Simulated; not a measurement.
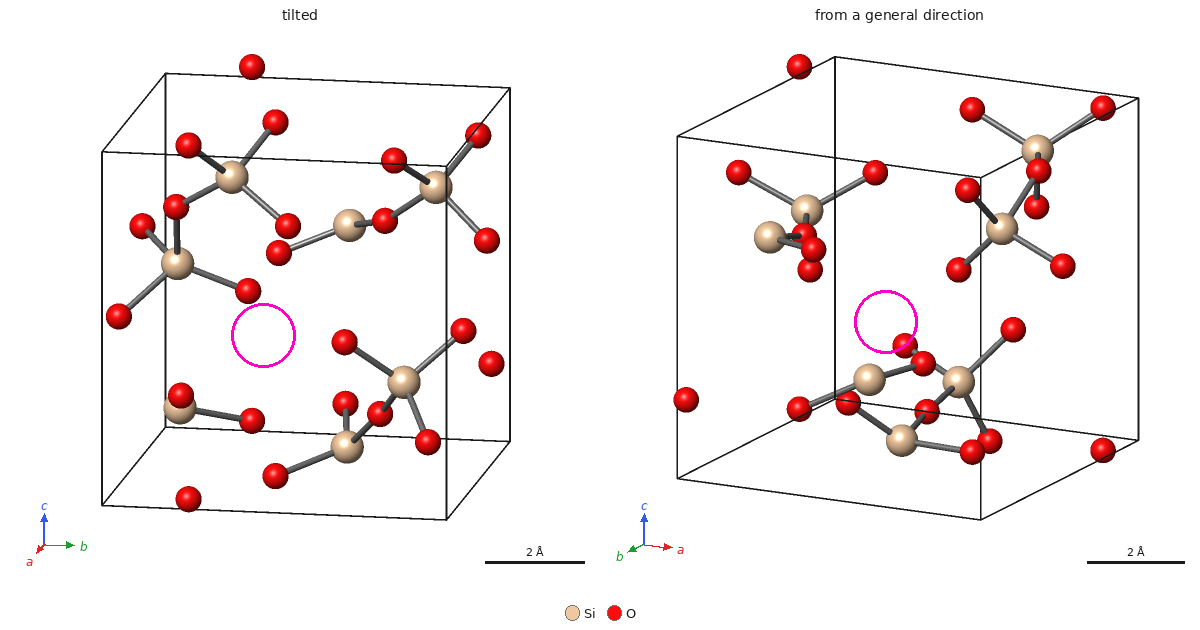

Crystal structure, ball-and-stick style, seen slightly off an axis and from a general direction. The parallelepiped is the supercell. The host is SiO$_{2}$, in a cell of 24 sites, and the cell carries a charge of -4. A ring marks the defect's site.

### What imperfection does the supercell contain?

A silicon vacancy. Around the empty site lie four O at about 2.2 Å.

The numbers come from DFT PBE, scalar-relativistic, plane waves, PAW, using a kinetic-energy cutoff of 420 eV, Brillouin-zone sampling on a 2×2×2 mesh, Gaussian smearing of 0.02 eV, collinear spins.

### Does the defective cell carry a moment?

No net moment in this solution.

The atoms were relaxed in the host's cell with the program, DFT PBE, scalar-relativistic, plane waves, PAW.

Time and hardware: the PBE relaxation behind this (23 atoms in its input) took 46 s of wall time on 8 threads of Arm Neoverse V1, with a peak memory of 1.4 GiB. The machine was shared, so the time is rough. The program was a development build.
